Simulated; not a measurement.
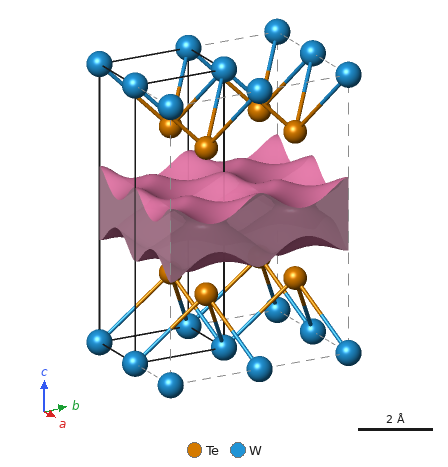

Crystal voids of Te$_{2}$W in space group P-6m2: the pink surface encloses the regions where the procrystal electron density, the sum of the densities of spherically averaged neutral Hartree-Fock atoms, is below 0.007 e/bohr³ (2×2×1 cells, view slightly off an axis). No self-consistent density enters. Pale faces close the region where the drawn box cuts it. From Rb on the atoms have core potentials, so only their outer electrons count. The usual level for crystal voids is 0.002 e/bohr³; this crystal has almost no region below it, so a higher level is used, which marks the interstitial space of lowest density.

Origin of the cell: coordinates from a relaxation with DFT, PBE-D4, plane waves, PAW.

```
CELL_PARAMETERS angstrom
3.49676 0.00000 0.00000
-1.74838 3.02828 0.00000
0.00000 0.00000 7.70431
ATOMIC_POSITIONS crystal
Te 0.33333 0.66667 0.76273
Te 0.33333 0.66667 0.23727
W 0.00000 0.00000 0.00000
```

**What share of the cell is void by this measure?**

The voids take about 15 % of the cell (12 Å³ of 81.6 Å³) and are bounded by about 24 Å² of surface per cell.

**Are the voids connected in the whole crystal?**

Where they connect, they form a two-dimensional network in layers parallel to (001).

**How low does the density fall, and where?**

To about 0.0022 e/bohr³ near 0.67, 0.33, 0.50 (fractional), 2.9 Å from the nearest nucleus.

**At what density do the voids first join through the crystal?**

At about 0.0026 e/bohr³, as a two-dimensional network in layers parallel to (001).

The PBE-D4 relaxation behind this (3 atoms in its input) needed 3.4 min (wall time) on 2 threads of Arm Neoverse V2, with a peak memory of 0.56 GiB. Command: `dft run input.yaml --threads 2 --pin off --max-ram 2211MiB --backend cpu --events-out ev --progress --plain --runs-dir out`. The host was shared, so the time is rough. The program was a development build.
